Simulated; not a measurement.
Geometry relaxation of C10H (part 4 of 4)

The same run, continued: C10H (slab, 11 atoms in the cell); DFT PBEsol, scalar-relativistic, plane waves, PAW, spin-polarised; cutoff 420 eV, 11×11×1 k-mesh, Gaussian smearing of 0.05 eV, collinear spins. The structure derives from an entry of the Crystallography Open Database. The input holds or restrains some coordinates. It belongs to a series of runs on one base structure; here: H put at a hollow C-C site.

Geometry of the input (Å; fractional positions):
```
2.5129  0.0000  0.0000
0.0000  2.5129  0.0000
0.0000  0.0000  26.9961
C  0.0000  0.5000  0.3149
C  0.0000  0.0000  0.3478
C  0.5000  0.0000  0.3807
C  0.5000  0.5000  0.4136
C  0.0000  0.5000  0.4465
C  0.0000  0.0000  0.4794
C  0.5000  0.0000  0.5124
C  0.5000  0.5000  0.5449
C  0.0000  0.5000  0.5791
C  0.0000  0.0000  0.6081
H  0.5000  0.7500  0.5770
```

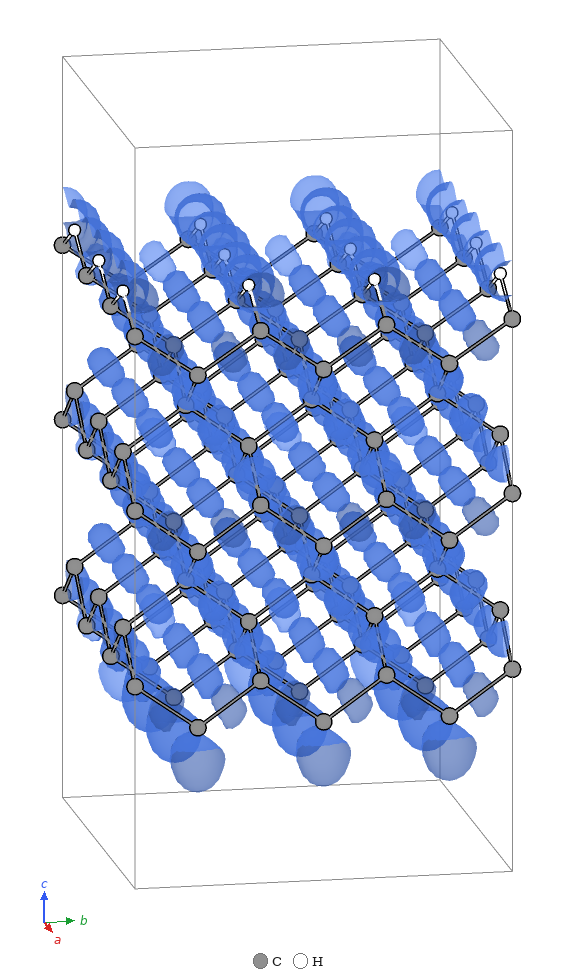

Figure 1. Isosurface of the electron localisation function at 0.8 (blue), seen slightly off an axis. Only the valence region is drawn (cores and ρ < 0.01 e/Å³ removed). Sticks mark near contacts. Values along some short contacts: C–C (1.51 Å): the ELF peaks at about 0.95 between the atoms, which marks localised, shared-pair bonding.

Cost: the PBEsol relaxation behind this (11 atoms in its input) took 9 min (wall time) on 2 threads of Arm Neoverse V2, with a peak memory of 0.61 GiB. Command: `dft run input.yaml --threads 2 --pin off --max-ram 5120MiB --backend cpu --events-out ev --progress --plain --runs-dir out`. The host was shared, and the program was a development build.
